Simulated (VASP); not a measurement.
## Ge$_{35}$P: single-point calculation (part 2 of 4)

The same run, continued: Ge$_{35}$P (defect cell, 36 atoms in the cell); Kohn-Sham DFT of a periodic cell, PBEsol, VASP PAW PBE potentials, recommended, no spin polarisation (VASP 6.6.1); cutoff 350 eV, 2×2×3 k-mesh, Gaussian smearing of 0.05 eV. The structure derives from an entry of the Crystallography Open Database. It belongs to a series of runs on one base structure; here: grid = ENCUT=350 dk=0.45 cell=3x3x2 ISMEAR=0 SIGMA=0.05 LREAL=Auto EDIFF=1e-06. The settings are looser than a standard set-up, so the numbers are not reference values.

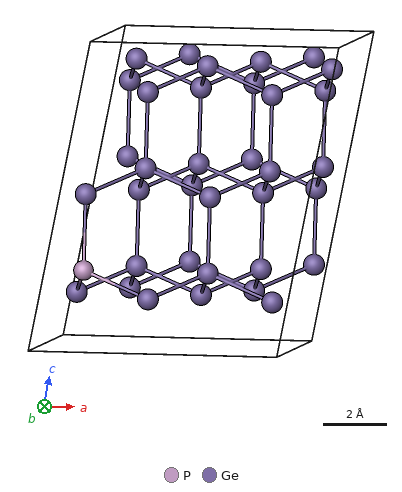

Figure 1. The input geometry (ball-and-stick view of the reduced cell, seen at an oblique angle). An atom can appear more than once, as a periodic image.

Parts of OUTCAR, continued:
```
    210      -1.2177      2.00000
    211       0.2633      2.00000
    212       0.3042      2.00000
    213       0.6168      2.00000
    214       0.6382      2.00000
    215       0.8450      2.00000
    216       1.0250      2.00000
    217       1.0950      2.00000
    218       1.1095      2.00000
    219       1.4283      2.00000
    220       1.4647      2.00000
    221       1.7486      2.00000
    222       1.8673      2.00000
    223       1.8813      2.00000
    224       2.0080      2.00000
    225       2.1165      2.00000
    226       2.1274      2.00000
    227       2.1305      2.00000
    228       2.1675      2.00000
    229       2.2645      2.00000
    230       2.2654      2.00000
    231       2.4990      2.00000
    232       2.5557      2.00000
    233       3.1595      2.00000
    234       3.3070      2.00000
    235       3.3934      2.00000
    236       3.4309      2.00000
    237       3.4541      2.00000
    238       3.5552      2.00000
    239       3.6333      2.00000
    240       3.6857      2.00000
    241       3.7292      2.00000
    242       3.7300      2.00000
    243       3.7322      2.00000
    244       3.7342      2.00000
    245       4.4864      2.00000
    246       4.7960      2.00000
    247       4.8044      2.00000
    248       4.8192      1.99999
    249       4.9553      1.48971
    250       5.0302      0.14371
    251       5.1097      0.00021
    252       5.2504      0.00000
    253       5.2540      0.00000
    254       5.3714      0.00000
    255       5.4318      0.00000
    256       5.7194      0.00000
    257       5.7224      0.00000
    258       5.8673      0.00000
    259       5.8762      0.00000

 k-point     2 :       0.5000    0.0000    0.0000
  band No.  band energies     occupation
      1     -20.0453      2.00000
      2     -20.0313      2.00000
      3     -20.0265      2.00000
      4     -20.0239      2.00000
      5     -20.0204      2.00000
      6     -20.0194      2.00000
      7     -20.0190      2.00000
      8     -20.0162      2.00000
      9     -20.0156      2.00000
     10     -20.0132      2.00000
     11     -20.0096      2.00000
     12     -20.0073      2.00000
     13     -19.9724      2.00000
     14     -19.9698      2.00000
     15     -19.9656      2.00000
     16     -19.9577      2.00000
     17     -19.9553      2.00000
     18     -19.9552      2.00000
     19     -19.9542      2.00000
     20     -19.9530      2.00000
     21     -19.8954      2.00000
     22     -19.8934      2.00000
     23     -19.8871      2.00000
     24     -19.8865      2.00000
     25     -19.8827      2.00000
     26     -19.8783      2.00000
     27     -19.8774      2.00000
     28     -19.8756      2.00000
     29     -19.8713      2.00000
     30     -19.8688      2.00000
     31     -19.8669      2.00000
     32     -19.8647      2.00000
     33     -19.8634      2.00000
     34     -19.8613      2.00000
     35     -19.8588      2.00000
     36     -19.8551      2.00000
     37     -19.8514      2.00000
     38     -19.8478      2.00000
     39     -19.8439      2.00000
     40     -19.8388      2.00000
     41     -19.8369      2.00000
     42     -19.8341      2.00000
     43     -19.8299      2.00000
     44     -19.8291      2.00000
     45     -19.8280      2.00000
     46     -19.8274      2.00000
     47     -19.8233      2.00000
     48     -19.8213      2.00000
     49     -19.8194      2.00000
     50     -19.8163      2.00000
     51     -19.8135      2.00000
     52     -19.8116      2.00000
     53     -19.8070      2.00000
     54     -19.8051      2.00000
     55     -19.8029      2.00000
     56     -19.7990      2.00000
     57     -19.7960      2.00000
     58     -19.7925      2.00000
     59     -19.7905      2.00000
     60     -19.7878      2.00000
     61     -19.7844      2.00000
     62     -19.7791      2.00000
     63     -19.7772      2.00000
     64     -19.7742      2.00000
     65     -19.7715      2.00000
     66     -19.7688      2.00000
     67     -19.7653      2.00000
     68     -19.7578      2.00000
     69     -19.7566      2.00000
     70     -19.7551      2.00000
     71     -19.7527      2.00000
     72     -19.7505      2.00000
     73     -19.7480      2.00000
     74     -19.7474      2.00000
     75     -19.7440      2.00000
     76     -19.7420      2.00000
     77     -19.7404      2.00000
     78     -19.7391      2.00000
     79     -19.7383      2.00000
     80     -19.7341      2.00000
     81     -19.7333      2.00000
     82     -19.7302      2.00000
     83     -19.7284      2.00000
     84     -19.7283      2.00000
     85     -19.7258      2.00000
     86     -19.7251      2.00000
     87     -19.7174      2.00000
     88     -19.7136      2.00000
     89     -19.7112      2.00000
     90     -19.7078      2.00000
     91     -19.7045      2.00000
     92     -19.7014      2.00000
     93     -19.6975      2.00000
     94     -19.6958      2.00000
     95     -19.6936      2.00000
     96     -19.6925      2.00000
     97     -19.6915      2.00000
     98     -19.6875      2.00000
     99     -19.6843      2.00000
    100     -19.6835      2.00000
    101     -19.6819      2.00000
    102     -19.6797      2.00000
    103     -19.6785      2.00000
    104     -19.6771      2.00000
    105     -19.6765      2.00000
    106     -19.6733      2.00000
    107     -19.6712      2.00000
    108     -19.6669      2.00000
    109     -19.6589      2.00000
    110     -19.6560      2.00000
    111     -19.6514      2.00000
    112     -19.6495      2.00000
    113     -19.6479      2.00000
    114     -19.6404      2.00000
    115     -19.6374      2.00000
    116     -19.6358      2.00000
    117     -19.6348      2.00000
    118     -19.6323      2.00000
    119     -19.6315      2.00000
    120     -19.6289      2.00000
    121     -19.6279      2.00000
    122     -19.6268      2.00000
    123     -19.6251      2.00000
    124     -19.6232      2.00000
    125     -19.6215      2.00000
    126     -19.6179      2.00000
    127     -19.6168      2.00000
    128     -19.6146      2.00000
    129     -19.6104      2.00000
    130     -19.6100      2.00000
    131     -19.6077      2.00000
    132     -19.6046      2.00000
    133     -19.6034      2.00000
    134     -19.5987      2.00000
    135     -19.5977      2.00000
    136     -19.5974      2.00000
    137     -19.5954      2.00000
    138     -19.5926      2.00000
    139     -19.5905      2.00000
    140     -19.5881      2.00000
    141     -19.5870      2.00000
    142     -19.5851      2.00000
    143     -19.5816      2.00000
    144     -19.5785      2.00000
    145     -19.5756      2.00000
    146     -19.5740      2.00000
    147     -19.5693      2.00000
    148     -19.5626      2.00000
    149     -19.5611      2.00000
    150     -19.5575      2.00000
    151     -19.5562      2.00000
    152     -19.5528      2.00000
    153     -19.5494      2.00000
    154     -19.5450      2.00000
    155     -19.5446      2.00000
    156     -19.5387      2.00000
    157     -19.5381      2.00000
    158     -19.5342      2.00000
    159     -19.5322      2.00000
    160     -19.5283      2.00000
    161     -19.5244      2.00000
    162     -19.5239      2.00000
    163     -19.5226      2.00000
    164     -19.5198      2.00000
    165     -19.5193      2.00000
    166     -19.5149      2.00000
    167     -19.5124      2.00000
    168     -19.5108      2.00000
    169     -19.5067      2.00000
    170     -19.5037      2.00000
    171     -19.4989      2.00000
    172     -19.4977      2.00000
    173     -19.4952      2.00000
    174     -19.4899      2.00000
    175     -19.4842      2.00000
    176      -7.8842      2.00000
    177      -7.5603      2.00000
    178      -6.9690      2.00000
    179      -6.7181      2.00000
    180      -6.3185      2.00000
    181      -5.9890      2.00000
    182      -5.9312      2.00000
    183      -5.8309      2.00000
    184      -5.8189      2.00000
    185      -5.7005      2.00000
    186      -5.6765      2.00000
    187      -5.6321      2.00000
    188      -5.6152      2.00000
    189      -5.1368      2.00000
    190      -5.0699      2.00000
    191      -4.2833      2.00000
    192      -4.0654      2.00000
    193      -4.0073      2.00000
    194      -3.9860      2.00000
    195      -3.9436      2.00000
    196      -3.9386      2.00000
    197      -3.0209      2.00000
    198      -2.8777      2.00000
    199      -2.7505      2.00000
    200      -2.6743      2.00000
    201      -2.6296      2.00000
    202      -2.5298      2.00000
    203      -2.5221      2.00000
    204      -2.1171      2.00000
    205      -2.0202      2.00000
    206      -1.9468      2.00000
    207      -1.9243      2.00000
    208      -0.6515      2.00000
    209      -0.6008      2.00000
    210       0.7153      2.00000
    211       0.7909      2.00000
    212       0.9083      2.00000
    213       1.1064      2.00000
    214       1.1101      2.00000
    215       1.1156      2.00000
    216       1.1620      2.00000
    217       1.1663      2.00000
    218       1.3801      2.00000
    219       1.4520      2.00000
    220       1.5739      2.00000
    221       1.5953      2.00000
    222       1.6195      2.00000
    223       1.6778      2.00000
    224       1.7258      2.00000
    225       1.7333      2.00000
    226       1.7691      2.00000
    227       1.7756      2.00000
    228       1.9243      2.00000
    229       2.1270      2.00000
    230       2.3142      2.00000
    231       2.3723      2.00000
    232       2.5261      2.00000
    233       2.5376      2.00000
    234       2.6582      2.00000
    235       2.7606      2.00000
    236       2.8842      2.00000
    237       2.9230      2.00000
    238       2.9240      2.00000
    239       2.9651      2.00000
    240       3.2836      2.00000
    241       3.3915      2.00000
    242       3.3937      2.00000
    243       3.4547      2.00000
    244       4.1978      2.00000
    245       4.2314      2.00000
    246       4.3700      2.00000
    247       4.3710      2.00000
    248       4.8154      2.00000
    249       5.4146      0.00000
    250       5.4490      0.00000
    251       5.5532      0.00000
    252       5.7348      0.00000
    253       5.8081      0.00000
    254       5.8642      0.00000
    255       6.2471      0.00000
    256       6.2887      0.00000
    257       6.3663      0.00000
    258       6.4676      0.00000
    259       6.5536      0.00000

 k-point     3 :       0.5000    0.5000    0.0000
  band No.  band energies     occupation
      1     -20.0453      2.00000
      2     -20.0313      2.00000
      3     -20.0265      2.00000
      4     -20.0238      2.00000
      5     -20.0205      2.00000
      6     -20.0195      2.00000
      7     -20.0189      2.00000
      8     -20.0164      2.00000
      9     -20.0155      2.00000
     10     -20.0132      2.00000
     11     -20.0100      2.00000
     12     -20.0070      2.00000
     13     -19.9724      2.00000
     14     -19.9697      2.00000
     15     -19.9657      2.00000
     16     -19.9577      2.00000
     17     -19.9555      2.00000
     18     -19.9549      2.00000
     19     -19.9537      2.00000
     20     -19.9535      2.00000
     21     -19.8967      2.00000
     22     -19.8926      2.00000
     23     -19.8877      2.00000
     24     -19.8847      2.00000
     25     -19.8838      2.00000
     26     -19.8778      2.00000
     27     -19.8775      2.00000
     28     -19.8738      2.00000
     29     -19.8732      2.00000
     30     -19.8702      2.00000
     31     -19.8676      2.00000
     32     -19.8652      2.00000
     33     -19.8607      2.00000
     34     -19.8591      2.00000
     35     -19.8588      2.00000
     36     -19.8525      2.00000
     37     -19.8520      2.00000
     38     -19.8465      2.00000
     39     -19.8460      2.00000
     40     -19.8391      2.00000
     41     -19.8390      2.00000
     42     -19.8345      2.00000
     43     -19.8307      2.00000
     44     -19.8293      2.00000
     45     -19.8285      2.00000
     46     -19.8260      2.00000
     47     -19.8239      2.00000
     48     -19.8218      2.00000
     49     -19.8174      2.00000
     50     -19.8164      2.00000
     51     -19.8142      2.00000
     52     -19.8135      2.00000
     53     -19.8080      2.00000
     54     -19.8054      2.00000
     55     -19.8005      2.00000
     56     -19.7976      2.00000
     57     -19.7969      2.00000
     58     -19.7955      2.00000
     59     -19.7894      2.00000
     60     -19.7867      2.00000
     61     -19.7828      2.00000
     62     -19.7814      2.00000
     63     -19.7812      2.00000
     64     -19.7722      2.00000
     65     -19.7718      2.00000
     66     -19.7677      2.00000
     67     -19.7650      2.00000
     68     -19.7620      2.00000
     69     -19.7607      2.00000
     70     -19.7568      2.00000
     71     -19.7545      2.00000
     72     -19.7517      2.00000
     73     -19.7454      2.00000
     74     -19.7447      2.00000
     75     -19.7419      2.00000
     76     -19.7411      2.00000
     77     -19.7391      2.00000
     78     -19.7360      2.00000
     79     -19.7346      2.00000
     80     -19.7339      2.00000
     81     -19.7332      2.00000
     82     -19.7309      2.00000
     83     -19.7271      2.00000
     84     -19.7240      2.00000
     85     -19.7219      2.00000
     86     -19.7174      2.00000
     87     -19.7172      2.00000
     88     -19.7162      2.00000
     89     -19.7119      2.00000
     90     -19.7098      2.00000
     91     -19.7061      2.00000
     92     -19.7023      2.00000
     93     -19.7011      2.00000
     94     -19.6980      2.00000
     95     -19.6963      2.00000
     96     -19.6959      2.00000
     97     -19.6951      2.00000
     98     -19.6912      2.00000
     99     -19.6888      2.00000
    100     -19.6843      2.00000
    101     -19.6813      2.00000
    102     -19.6792      2.00000
    103     -19.6779      2.00000
    104     -19.6768      2.00000
    105     -19.6750      2.00000
    106     -19.6701      2.00000
    107     -19.6652      2.00000
    108     -19.6616      2.00000
    109     -19.6602      2.00000
    110     -19.6539      2.00000
    111     -19.6497      2.00000
    112     -19.6458      2.00000
    113     -19.6452      2.00000
    114     -19.6418      2.00000
    115     -19.6397      2.00000
    116     -19.6395      2.00000
    117     -19.6376      2.00000
    118     -19.6375      2.00000
    119     -19.6345      2.00000
    120     -19.6297      2.00000
    121     -19.6280      2.00000
    122     -19.6275      2.00000
    123     -19.6257      2.00000
    124     -19.6219      2.00000
    125     -19.6214      2.00000
    126     -19.6201      2.00000
    127     -19.6133      2.00000
    128     -19.6120      2.00000
    129     -19.6098      2.00000
    130     -19.6062      2.00000
    131     -19.6062      2.00000
    132     -19.6048      2.00000
    133     -19.6045      2.00000
    134     -19.6006      2.00000
    135     -19.5992      2.00000
    136     -19.5971      2.00000
    137     -19.5966      2.00000
    138     -19.5925      2.00000
    139     -19.5894      2.00000
    140     -19.5867      2.00000
    141     -19.5857      2.00000
    142     -19.5852      2.00000
    143     -19.5846      2.00000
    144     -19.5746      2.00000
    145     -19.5732      2.00000
    146     -19.5715      2.00000
    147     -19.5690      2.00000
    148     -19.5683      2.00000
    149     -19.5633      2.00000
    150     -19.5575      2.00000
    151     -19.5558      2.00000
    152     -19.5507      2.00000
    153     -19.5501      2.00000
    154     -19.5459      2.00000
    155     -19.5439      2.00000
    156     -19.5411      2.00000
    157     -19.5373      2.00000
    158     -19.5360      2.00000
    159     -19.5327      2.00000
    160     -19.5275      2.00000
    161     -19.5260      2.00000
    162     -19.5229      2.00000
    163     -19.5213      2.00000
    164     -19.5202      2.00000
    165     -19.5191      2.00000
    166     -19.5137      2.00000
    167     -19.5119      2.00000
    168     -19.5105      2.00000
    169     -19.5079      2.00000
    170     -19.5034      2.00000
    171     -19.4990      2.00000
    172     -19.4982      2.00000
    173     -19.4951      2.00000
    174     -19.4894      2.00000
    175     -19.4844      2.00000
    176      -7.8153      2.00000
    177      -7.4613      2.00000
    178      -7.1494      2.00000
    179      -7.0385      2.00000
    180      -6.3626      2.00000
    181      -5.9904      2.00000
    182      -5.8935      2.00000
    183      -5.7859      2.00000
    184      -5.6809      2.00000
    185      -5.6395      2.00000
    186      -5.6226      2.00000
    187      -5.2403      2.00000
    188      -5.0864      2.00000
    189      -5.0780      2.00000
    190      -5.0539      2.00000
    191      -4.9475      2.00000
    192      -4.9225      2.00000
    193      -4.1226      2.00000
    194      -4.0547      2.00000
    195      -3.2838      2.00000
    196      -3.0183      2.00000
    197      -3.0084      2.00000
    198      -2.8643      2.00000
    199      -2.8384      2.00000
    200      -2.8192      2.00000
    201      -2.7408      2.00000
    202      -2.6581      2.00000
    203      -2.6071      2.00000
    204      -2.5320      2.00000
    205      -2.5198      2.00000
    206      -2.0802      2.00000
    207      -2.0134      2.00000
    208       0.0175      2.00000
    209       0.0619      2.00000
    210       0.5829      2.00000
    211       0.5981      2.00000
    212       0.7875      2.00000
    213       0.9924      2.00000
    214       1.0872      2.00000
    215       1.1091      2.00000
    216       1.3617      2.00000
    217       1.4162      2.00000
    218       1.4943      2.00000
    219       1.5229      2.00000
    220       1.6041      2.00000
    221       1.6831      2.00000
    222       1.7238      2.00000
    223       1.7257      2.00000
    224       1.7492      2.00000
    225       1.7876      2.00000
    226       1.9197      2.00000
    227       1.9316      2.00000
    228       1.9508      2.00000
    229       2.0468      2.00000
    230       2.1273      2.00000
    231       2.1286      2.00000
    232       2.2818      2.00000
    233       2.2839      2.00000
    234       2.5673      2.00000
    235       2.8806      2.00000
    236       2.9233      2.00000
    237       2.9252      2.00000
    238       3.1027      2.00000
    239       3.3897      2.00000
    240       3.3928      2.00000
    241       3.4538      2.00000
    242       3.4992      2.00000
    243       3.5672      2.00000
    244       3.5731      2.00000
    245       3.5737      2.00000
    246       4.0960      2.00000
    247       4.1841      2.00000
    248       4.8705      1.99776
    249       5.3738      0.00000
    250       5.4681      0.00000
    251       5.6809      0.00000
    252       5.6934      0.00000
    253       5.8637      0.00000
    254       5.8672      0.00000
    255       5.9755      0.00000
```

The command was `mpirun -np 4 vasp_std > vasp.out`.
